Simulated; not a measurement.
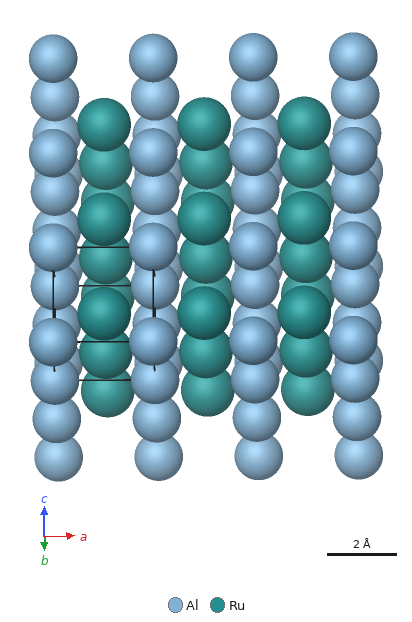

Fig. 1: The structure as given in the input (spheres-only view of the cell of the calculation, repeated 3 × 3 × 3, seen at an oblique angle).

**AlRu: geometry relaxation**

- system: AlRu (P4/mmm, 2 atoms in the cell)
- method: DFT r2SCAN, scalar-relativistic, plane waves, PAW, no spin polarisation

The structure derives from a Materials Project entry. It belongs to a series of runs on one base structure; here: uniaxial strain along a, b, c and atoms relaxed: -1.5 %.

**Output**
```
Engine: dft, x86_64-unknown-linux-gnu
Pseudopotentials: kind: paw
Pseudopotential: Al, paw, valence charge 3, recommended cutoff 500 eV (meta_gga), Al.paw
Pseudopotential: Ru, paw, valence charge 16, recommended cutoff 500 eV (meta_gga), Ru.paw
Functional definition: r2SCAN
  parameter k0 = 0.174
  parameter k1 = 0.065
  parameter a1 = 4.9479
  exchange = r2scan_x(k0 = k0, k1 = k1, a1 = a1)
  correlation = r2scan_c
Crystal: 2 atoms, lattice volume = 26.329 Å³
Basis set: ecut = 500 eV, 683 PW (Γ), exchange–correlation on 96×96×96 points (64 copies of the dense FFT grid, shifted against one another)
Bands: 14, of which v1, the nominal top of the filled ones, is band 10 counted from 1 (9 counted from 0)
Symmetry: 16 space group operations
Space group: P4/mmm (ITA 123), of the structure as read, at distance tolerance 3.0e-5 Å
k-points: 550 of 5832
Non-local potential: Al, projectors of the file, l = 0: 2, l = 1: 2, l = 2: 1
Non-local potential: Ru, projectors of the file, l = 0: 3, l = 1: 2, l = 2: 2, l = 3: 1
PAW form: soft (Blöchl's): semilocal exchange-correlation on the pseudo side does not see the compensation charge
PAW frozen core: Al, regenerated for the run's functional (the file was generated under x = pbe(κ = 0.804, μ = 0.2195149727645171), c = pbe(β = 0.06672455060314922))
PAW frozen core: Ru, regenerated for the run's functional (the file was generated under x = pbe(κ = 0.804, μ = 0.2195149727645171), c = pbe(β = 0.06672455060314922))
PAW one-centre angular grid: Al, 302 points (default); XC on 160 Gauss nodes
PAW one-centre angular grid: Ru, 590 points (default); XC on 160 Gauss nodes
Initial density: superposition of atomic densities (neutral atoms: chi_scale 0, normalization atom), corrected by the library's trained network
Initial wavefunctions: pseudopotential atomic-orbital guess
Functional: x = r2scan, c = r2scan; τ floored in thin density (d = 2e-4 eV/Å³)
SCF iter   1: F=—  HF=-6432.524174 eV  |F-HF|=—  |Δ(HF+E_count)|=         —  Δρ=7.04e-3  dr2=6.63e-3  dr2_τ=2.28e-2  ethr=1.77e-3  ⟨swp⟩=5.0  Hψ=42285  notcnv=0
preconditioner: auto → none  [metal: Δε(μ)=0.007 eV  Ē_g=9.562 eV  σ=0.100 eV  W_gap=0.04  n_scr=6 (ndim 8)  ℏωp=24.0 eV  f_vac=0.000  D(μ)=1.39/eV (n_scr^D=18)  sad-step TF]
SCF iter   2: F=—  HF=-6432.543302 eV  |F-HF|=—  |Δ(HF+E_count)|=   1.91e-2  Δρ=3.77e-3  dr2=2.54e-3  dr2_τ=8.16e-5  ethr=3.49e-5  ⟨swp⟩=2.0  Hψ=19538  notcnv=0  defer=94
SCF iter   3: F=—  HF=-6432.543504 eV  |F-HF|=—  |Δ(HF+E_count)|=   2.02e-4  Δρ=3.12e-3  dr2=3.48e-3  dr2_τ=2.64e-4  ethr=1.34e-5  ⟨swp⟩=2.0  Hψ=10561  notcnv=0  defer=94
SCF iter   4: F=—  HF=-6432.542758 eV  |F-HF|=—  |Δ(HF+E_count)|=   7.46e-4  Δρ=4.13e-4  dr2=2.30e-5  dr2_τ=6.01e-6  ethr=1.34e-5  ⟨swp⟩=2.3  Hψ=10867  notcnv=0  defer=94
SCF iter   5: F=—  HF=-6432.542760 eV  |F-HF|=—  |Δ(HF+E_count)|=   1.68e-6  Δρ=1.36e-4  dr2=5.04e-6  dr2_τ=3.29e-7  ethr=1.21e-7  ⟨swp⟩=2.7  Hψ=12351  notcnv=0  defer=94
SCF iter   6: F=-6432.542760 eV  HF=-6432.542760 eV  |F-HF|=3.61e-9  |Δ(HF+E_count)|=   4.66e-7  Δρ=2.08e-5  dr2=5.55e-8  dr2_τ=1.52e-8  ethr=5.26e-10  ⟨swp⟩=7.3  Hψ=50081  notcnv=0
SCF 1 converged in 6 iterations: F = -6432.542760 eV  dr2 = 5.55e-8
  greatest PAW one-centre occupation: 0.998 electrons in one spin orbital (limit 2), on the Ru atom at site 1 (counted from 0), in its partial waves of l = 1
relax step   1: F+E_penalty+E_count = -6432.54276032 eV  Δ(F+E_penalty+E_count) = +0.000e0 eV  max|allowed force component| = 1.298e-28 eV/Å  Δτ_max = 0.0000 Å  P = +1.675 GPa  Ω = 26.329 Å³  fix = [a, alpha, beta, gamma]  reactions: a +4.192 GPa  (6 SCF iters, dr2 threshold 1.00e-7 eV, accepted)
Crystal: 2 atoms, lattice volume = 26.381 Å³
Initial density: handed on by an earlier stage of this run
Initial wavefunctions: those handed on with the density
iter 1 solved again at ethr=1.13e-7 eV; its pass at ethr=3.10e-3 eV (dr2=2.15e-5 eV) is discarded
SCF iter   1: F=—  HF=-6432.542673 eV  |F-HF|=—  |Δ(HF+E_count)|=         —  Δρ=2.61e-4  dr2=2.08e-5  dr2_τ=1.06e-4  ethr=1.13e-7  ⟨swp⟩=2.0  Hψ=46267  notcnv=0
preconditioner: auto → none  [metal: Δε(μ)=0.013 eV  Ē_g=9.532 eV  σ=0.100 eV  W_gap=0.07  n_scr=6 (ndim 8)  ℏωp=24.0 eV  f_vac=0.000  D(μ)=1.42/eV (n_scr^D=18)]
SCF iter   2: F=—  HF=-6432.542794 eV  |F-HF|=—  |Δ(HF+E_count)|=   1.20e-4  Δρ=2.54e-4  dr2=1.89e-5  dr2_τ=2.68e-6  ethr=1.10e-7  ⟨swp⟩=2.0  Hψ=12918  notcnv=0
SCF iter   3: F=—  HF=-6432.542790 eV  |F-HF|=—  |Δ(HF+E_count)|=   4.05e-6  Δρ=7.02e-5  dr2=4.15e-7  dr2_τ=2.87e-8  ethr=9.96e-8  ⟨swp⟩=2.2  Hψ=9845  notcnv=0
SCF iter   4: F=-6432.542790 eV  HF=-6432.542790 eV  |F-HF|=6.08e-8  |Δ(HF+E_count)|=   1.46e-7  Δρ=2.54e-5  dr2=1.39e-7  dr2_τ=2.35e-8  ethr=1.05e-9  ⟨swp⟩=9.0  Hψ=52300  notcnv=0
SCF 2 converged in 4 iterations: F = -6432.542790 eV  dr2 = 1.39e-7
relax step   2: F+E_penalty+E_count = -6432.54278967 eV  Δ(F+E_penalty+E_count) = -2.935e-5 eV  max|allowed force component| = 2.426e-29 eV/Å  Δτ_max = 0.0000 Å  P = +1.222 GPa  Ω = 26.381 Å³  energy of the carried Pulay correction = -2.336e-5 eV  fix = [a, alpha, beta, gamma]  reactions: a +3.856 GPa  (4 SCF iters, dr2 threshold 2.00e-7 eV, accepted)
Crystal: 2 atoms, lattice volume = 26.372 Å³
iter 1 solved again at ethr=3.92e-9 eV; its pass at ethr=3.10e-3 eV (dr2=7.45e-7 eV) is discarded
SCF iter   1: F=—  HF=-6432.542792 eV  |F-HF|=—  |Δ(HF+E_count)|=         —  Δρ=4.66e-5  dr2=6.68e-7  dr2_τ=3.61e-6  ethr=3.92e-9  ⟨swp⟩=2.0  Hψ=46279  notcnv=0
preconditioner: auto → none  [metal: Δε(μ)=0.014 eV  Ē_g=9.536 eV  σ=0.100 eV  W_gap=0.08  n_scr=6 (ndim 8)  ℏωp=24.0 eV  f_vac=0.000  D(μ)=1.42/eV (n_scr^D=18)]
SCF iter   2: F=—  HF=-6432.542797 eV  |F-HF|=—  |Δ(HF+E_count)|=   4.65e-6  Δρ=4.71e-5  dr2=5.54e-7  dr2_τ=8.09e-8  ethr=3.52e-9  ⟨swp⟩=2.0  Hψ=12914  notcnv=0
SCF iter   3: F=—  HF=-6432.542797 eV  |F-HF|=—  |Δ(HF+E_count)|=   1.11e-7  Δρ=1.63e-5  dr2=3.61e-8  dr2_τ=2.48e-9  ethr=2.91e-9  ⟨swp⟩=2.2  Hψ=9976  notcnv=0
SCF iter   4: F=-6432.542797 eV  HF=-6432.542797 eV  |F-HF|=1.18e-9  |Δ(HF+E_count)|=   5.54e-9  Δρ=4.23e-6  dr2=3.33e-9  dr2_τ=3.75e-10  ethr=1.19e-10  ⟨swp⟩=7.0  Hψ=38674  notcnv=0
SCF 3 converged in 4 iterations: F = -6432.542797 eV  dr2 = 3.33e-9
relax step   3: F+E_penalty+E_count = -6432.54279700 eV  Δ(F+E_penalty+E_count) = -7.333e-6 eV  max|allowed force component| = 2.534e-29 eV/Å  Δτ_max = 0.0000 Å  P = +1.306 GPa  Ω = 26.372 Å³  energy of the carried Pulay correction = -1.901e-5 eV  fix = [a, alpha, beta, gamma]  reactions: a +3.918 GPa  (4 SCF iters, dr2 threshold 2.26e-8 eV, accepted)
Initial wavefunctions: pseudopotential atomic-orbital guess (no wavefunctions were taken with the density)
iter 1 solved again at ethr=7.92e-9 eV; its pass at ethr=3.10e-3 eV (dr2=1.50e-6 eV) is discarded
SCF iter   1: F=—  HF=-6432.542816 eV  |F-HF|=—  |Δ(HF+E_count)|=         —  Δρ=6.90e-6  dr2=5.21e-9  dr2_τ=1.13e-8  ethr=7.92e-9  ⟨swp⟩=3.3  Hψ=64157  notcnv=0
SCF iter   2: F=—  HF=-6432.542816 eV  |F-HF|=—  |Δ(HF+E_count)|=  3.60e-10  Δρ=3.01e-6  dr2=1.71e-9  dr2_τ=3.37e-10  ethr=2.74e-11  ⟨swp⟩=2.0  Hψ=12904  notcnv=0
SCF iter   3: F=—  HF=-6432.542816 eV  |F-HF|=—  |Δ(HF+E_count)|=  2.29e-10  Δρ=2.14e-6  dr2=8.98e-10  dr2_τ=1.35e-10  ethr=8.97e-12  ⟨swp⟩=2.0  Hψ=10393  notcnv=0
SCF iter   4: F=—  HF=-6432.542816 eV  |F-HF|=—  |Δ(HF+E_count)|=  7.00e-11  Δρ=4.70e-7  dr2=8.87e-12  dr2_τ=8.19e-12  ethr=4.72e-12  ⟨swp⟩=2.8  Hψ=12343  notcnv=0
SCF iter   5: F=-6432.542816 eV  HF=-6432.542816 eV  |F-HF|=1.82e-12  |Δ(HF+E_count)|=  2.64e-11  Δρ=8.89e-8  dr2=3.80e-13  dr2_τ=6.27e-13  ethr=1.00e-12  ⟨swp⟩=5.2  Hψ=29812  notcnv=0
SCF 4 converged in 5 iterations: F = -6432.542816 eV  dr2 = 3.80e-13
relax step   4: F+E_penalty+E_count = -6432.54281586 eV  Δ(F+E_penalty+E_count) = -1.887e-5 eV  max|allowed force component| = 1.272e-29 eV/Å  Δτ_max = 0.0000 Å  P = +1.306 GPa  Ω = 26.372 Å³  fix = [a, alpha, beta, gamma]  reactions: a +3.918 GPa  stress off target by 2.19e-4 GPa on what of the cell is left free  SCF on the basis re-selected at this cell (its energy is not comparable with the rows above)  (5 SCF iters)
```

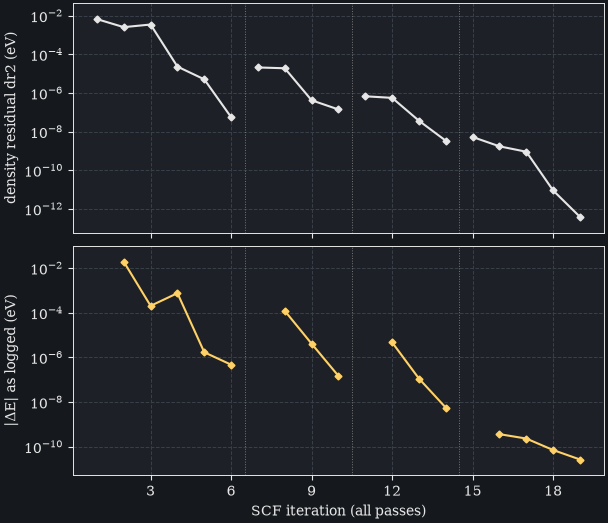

Fig. 2: Convergence of the self-consistent field: density residual dr2 and size of the energy change against the SCF iteration. The dotted lines part the SCF passes of the relaxation: geometry steps, rejected trials and re-solves on a re-selected basis. The passes take 6, 4, 4 and 5 iterations.

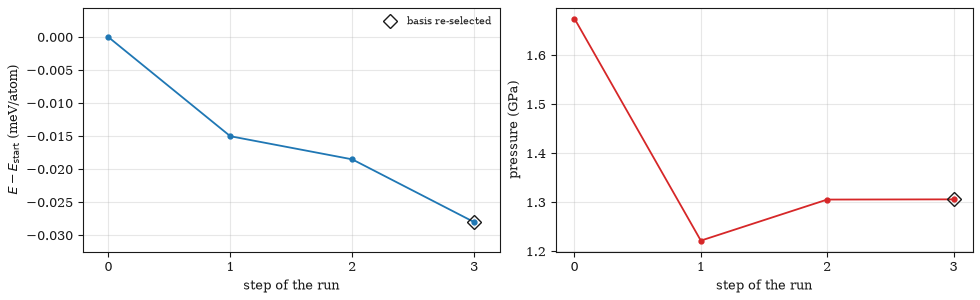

Fig. 3: Progress of the relaxation, step by step (the first geometry is step 0 here and step 1 in the log). No atom moves by more than 0.005 Å relative to the cell. After 2 geometry steps the energy has fallen by next to nothing (0.0 meV per atom). All forces vanish by symmetry, so only the cell relaxes. Pressure: 1.67 GPa at the start and 1.31 GPa at the end. A last SCF at the same geometry on a re-selected plane-wave basis shifts the energy by next to nothing (0.0 meV per atom).

```
basis re-selected at this cell: Δ(F+E_penalty+E_count) = -1.887e-5 eV, ΔP = +0.000 GPa vs the last step (what re-selecting the basis moved, of the pressure what is left beyond the Pulay correction that the steps carried, after the strain that the cell walked since its last selection, with what the two solves' SCF thresholds leave and, on support functions, any second-order correction that the steps lacked; it is no measure of the basis error at this ecutwfc). This SCF's stress stands 2.19e-4 GPa from its target on what of the cell is left free (relax.cell.stress_tol is 1.50e-2 GPa) and its largest allowed force component is 1.27e-29 eV/Å (relax.f_tol is 8.00e-3 eV/Å): within both
SCF converged after 5 iterations
Free energy (F): -6432.542816 eV
Harris-Foulkes:  -6432.542816 eV  (|F-HF|=1.82e-12)
Internal energy: -6432.535732 eV  (E = F + TS)
E sigma→0 (E₀):  -6432.539274 eV
Entropy (-TS):   -0.007084 eV (-3.542 meV/atom)
Fermi energy:    16.245855 eV
--- Per-component energies (eV) ---
  E_band       = -131.378335
  E_kinetic    = 543.956100
  E_local      = -1783.193847  (includes V_loc(G=0)·N_el)
  E_nonlocal   = 353.952517
  E_hartree    = 634.324620
  E_xc         = -223.178483
  E_vxc        = -301.813170  (∫ρ·V_xc dr)
  E_paw        = -3953.270227  (= ΣΔE_a)
  E_vpaw       = -233.563502  (= ΣTr[D̂ρ^β])
  E_aug_tail   = 0.000093  (compensation charges beyond the density's cutoff)
  E_vtau       = 20.634245  (kinetic-family band-sum trace: ∫τ·v_τ [+ j·A + Jᵃ·Aᵃ] dr)
  E_ewald      = -2004.755442
  E_core_change = -0.371064  (= ΣΔE_core)
  E_smearing   = -0.007084  (= −TS)
  E_closure    = 0.000000  (closes the sum)
  Σ components = -6432.542816   (vs F -6432.542816, Δ=0.00e0)
--- Forces (eV/Å), atoms counted from 1 ---
  atom   1  Al    -0.00000000    -0.00000000     0.00000000
  atom   2  Ru    -0.00000000     0.00000000     0.00000000
  max |Σ_I F_I| component: 2.50e-29 eV/Å
--- Stress (GPa, compression-positive) ---
        3.918359      -0.000000      -0.000000
        0.000000      -0.000219       0.000000
       -0.000000       0.000000      -0.000219
  P = ⅓ Tr σ = 1.3060 GPa (13.060 kbar)
--- Band table (eV; the first three rows and the last of 550) ---
  k-point 0: bands = ["-57.6617", "-26.8351", "-26.8351", "-26.8054", "6.0198", "12.4891", "12.4953", "16.3344", "16.4794", "16.4794", "22.6446", "22.6446", "23.3001", "27.7482"]
  k-point 1: bands = ["-57.6611", "-26.8421", "-26.8345", "-26.8048", "6.0826", "12.5096", "12.5167", "16.2540", "16.4063", "16.4868", "22.3340", "22.7736", "23.4212", "27.6233"]
  k-point 2: bands = ["-57.6596", "-26.8622", "-26.8328", "-26.8032", "6.2690", "12.5584", "12.5819", "16.0366", "16.2069", "16.5082", "21.5966", "23.1367", "23.7645", "27.2208"]
  k-point 549: bands = ["-57.6057", "-27.0242", "-27.0021", "-27.0021", "11.2498", "11.2498", "11.2825", "18.0384", "18.1802", "19.5582", "20.5832", "20.5832", "20.7274", "25.1727"]
--- Relaxed structure (3 steps of the walk, 3 accepted, 1 SCFs on fresh bases) ---
  F+E_penalty+E_count = -6432.54281586 eV   max|allowed force component| = 1.272e-29 eV/Å   (the final SCF, on the basis selected at the relaxed cell)
  cell:  # Å, volume = 26.3716 Å³
    - [2.9377580084, -4.131149172603593e-112, -7.218084441279576e-83]
    - [-4.209787798985642e-112, 2.9961291139451753, 2.667502676848359e-115]
    - [-7.3554845258217e-83, 2.667502676848359e-115, 2.9961291139451753]
  atoms:
    - { symbol: Al, position: [-1.8438135316466697e-35, 2.0104124296898064e-36, 1.1070750595435022e-49] }
    - { symbol: Ru, position: [0.5, 0.49999999999999994, 0.49999999999999994] }
```

**Trajectory as extended XYZ (Å, eV, eV/Å), 4 frames, from step=1 to step=4**
```
2
Lattice="2.9378 0.0000 0.0000 0.0000 2.9937 0.0000 0.0000 0.0000 2.9937" Properties=species:S:1:pos:R:3:forces:R:3 step=1 energy=-6432.54276 pressure_GPa=1.67
Al    0.0000    0.0000    0.0000    0.0000   0.0000   0.0000
Ru    1.4689    1.4968    1.4968    0.0000   0.0000   0.0000
2
Lattice="2.9378 0.0000 0.0000 0.0000 2.9967 0.0000 0.0000 0.0000 2.9967" Properties=species:S:1:pos:R:3:forces:R:3 step=2 energy=-6432.54279 pressure_GPa=1.22
Al    0.0000    0.0000    0.0000    0.0000   0.0000   0.0000
Ru    1.4689    1.4983    1.4983    0.0000   0.0000   0.0000
2
Lattice="2.9378 0.0000 0.0000 0.0000 2.9961 0.0000 0.0000 0.0000 2.9961" Properties=species:S:1:pos:R:3:forces:R:3 step=3 energy=-6432.54280 pressure_GPa=1.31
Al    0.0000    0.0000    0.0000    0.0000   0.0000   0.0000
Ru    1.4689    1.4981    1.4981    0.0000   0.0000   0.0000
2
Lattice="2.9378 0.0000 0.0000 0.0000 2.9961 0.0000 0.0000 0.0000 2.9961" Properties=species:S:1:pos:R:3:forces:R:3 step=4 energy=-6432.54282 pressure_GPa=1.31
Al    0.0000    0.0000    0.0000    0.0000   0.0000   0.0000
Ru    1.4689    1.4981    1.4981    0.0000   0.0000   0.0000
```

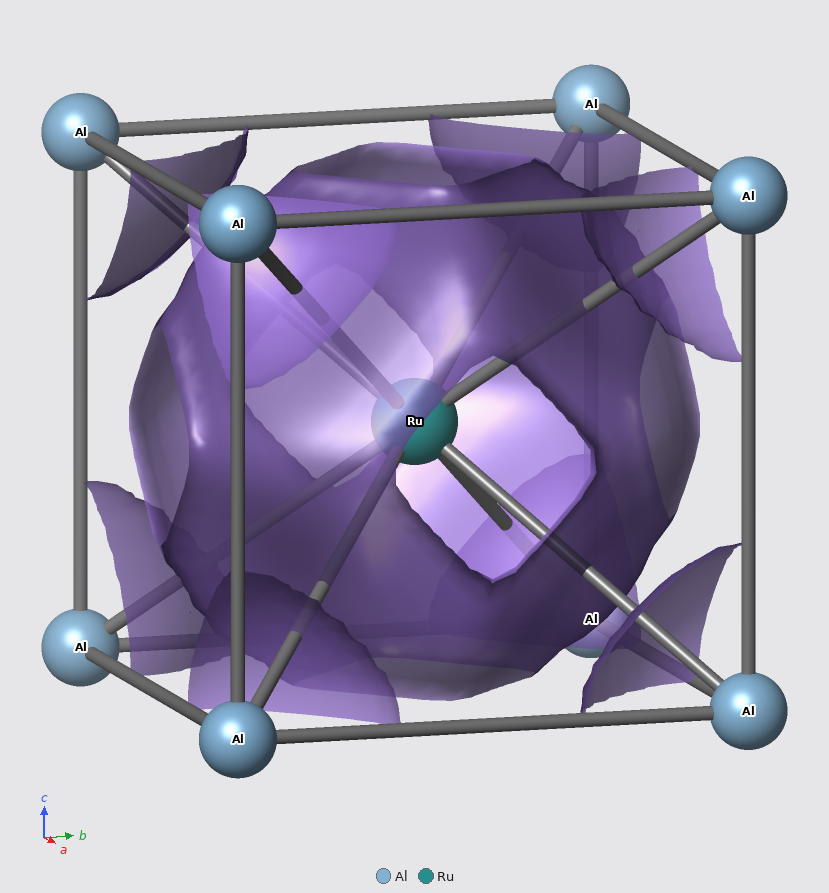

Fig. 4: Isosurface of the ELF at 0.4 (purple), seen slightly off an axis. Core shells and regions of very low density are left out. Sticks mark near contacts. The outline is the cell set on symmetry axes. Along the contacts the grid gives the following. Al–Ru (2.58 Å): the ELF is about 0.35 at the midpoint (no localised pair between them). Ru–Ru (2.94 Å): the ELF is about 0.35 at the midpoint; no localised pair between them. In a PAW calculation such maps are meaningful between the atoms, not at the nuclei.

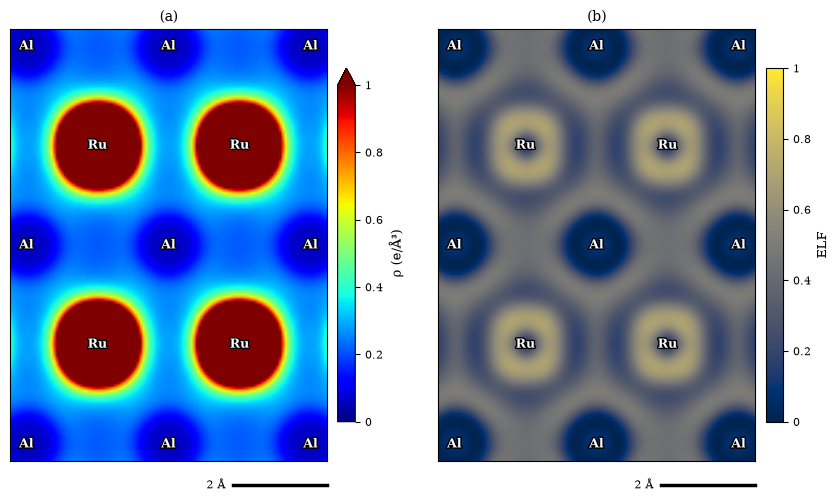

Fig. 5: (a) valence pseudo-density; (b) ELF on the (101̄) plane of the conventional cell. The section cuts through Al and Ru sites. Al–Ru (2.58 Å): the density is about 0.36 e/Å³ at the midpoint; the ELF is about 0.35 at the midpoint; no shared electron pair. Al–Al (3.00 Å): ρ is about 0.21 e/Å³ halfway; the ELF is about 0.45 at the midpoint; no localised pair between them. Ru–Ru (3.00 Å): ρ is about 0.28 e/Å³ halfway; the ELF is about 0.35 at the midpoint; no shared electron pair. Away from the nuclei the density in this plane falls to 0.21 e/Å³ at its lowest. The strong features right at Ru lie inside the PAW spheres (semicore, d or f shells) and say nothing about bonding.

The run was set up as follows.

**Input**
```yaml
crystal:
  lattice:
    - [2.9377580084, 0.0, 0.0]
    - [0.0, 2.9936797979, 0.0]
    - [0.0, 0.0, 2.9936797979]
  atoms:
    - { symbol: Al, position: [0.0, 0.0, 0.0] }
    - { symbol: Ru, position: [0.5, 0.5, 0.5] }
basis:
  ecutwfc: 500
kpoints:
  mp_grid: { grid: [18, 18, 18] }
hamiltonian:
  xc: r2scan
scf:
  occupations: { method: gaussian, width: 0.1 }
output:
  forces: true
  stress: true
  eigenvalues: true
  write_density: true
  write_potential: true
  elf: true
  volumetric_format: npy
relax:
  adjacent_minimum: "off"
  f_tol: 0.008
  max_steps: 40
  cell: { stress_tol: 0.015, fix: [a, angles] }
```

Launch command:
```bash
dft run input.yaml --threads 1 --pin off --max-ram 2560MiB --backend cpu --events-out ev --progress --plain --runs-dir out
```

**Summary**

```tsv
quantity	value
outcome	converged
space group (tolerance 0.01 Å)	P4/mmm (123)
electrons treated	19
free energy	−6432.5428 eV
Fermi energy	16.246 eV
gap on the k-point mesh	none (metallic)
pressure	1.31 GPa
final volume	26.37 Å³
largest force (length of the vector) at the end	under 0.001 eV/Å
final cell	a = 2.938 Å, b = 2.996 Å, c = 2.996 Å, α = 90.00°, β = 90.00°, γ = 90.00°
hardware	1 thread of Intel Xeon @ 2.50GHz (Skylake/Cascade Lake), 192 GiB of memory available, shared host
wall time	1.8 min
peak memory	0.65 GiB
```
